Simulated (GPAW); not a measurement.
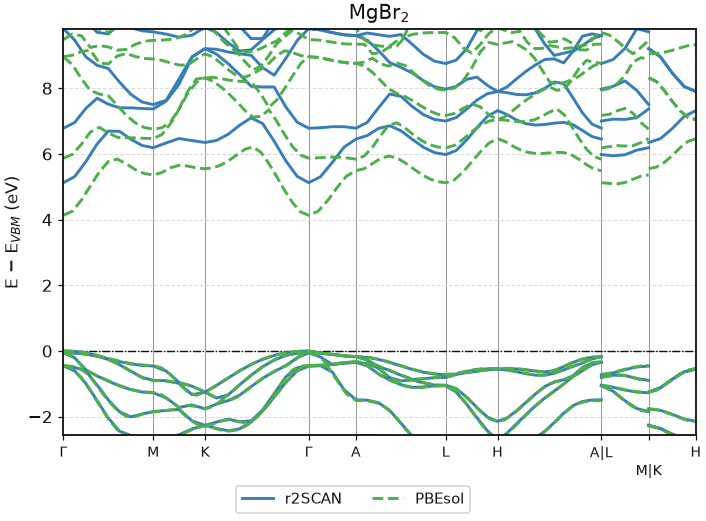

Band structures of CdI2-type MgBr₂, space group P-3m1 (No. 164), 3 atoms in the cell (a = 3.810 Å, c = 6.260 Å (hexagonal axes)), by two methods on the same cell. Each is counted from its own valence-band top.

> How do the methods compare?

r2SCAN gives a gap of 5.12 eV along the path and PBEsol gives a gap of 4.13 eV along the path.

Settings. r2SCAN: GPAW PAW data sets (gpaw-data 1.2.1), no spin polarisation, no spin-orbit coupling, 7×7×4 k mesh, 800 eV cutoff, Fermi-Dirac smearing of 0.05 eV (GPAW 26.7.0). PBEsol: PAW data sets generated in the run's folder for this functional, no spin polarisation, no spin-orbit coupling, 7×7×4 k mesh, 800 eV cutoff, Fermi-Dirac smearing of 0.05 eV (GPAW 26.7.0).

The cell's inner coordinates are idealised or old. Spin-orbit coupling is left out, which matters for Br. LDA, GGA and most meta-GGA functionals understate gaps. r2SCAN: the PAW data sets were made with another functional.

Wall time of the runs with 3 atoms in the input: PBEsol band structure, 2.3 min on one thread of Arm Neoverse V1; r2SCAN band structure, 5.8 min on one thread of Arm Neoverse V2. The times give a sense of scale, and aren't a controlled comparison. The hosts were shared, so the times are rough.
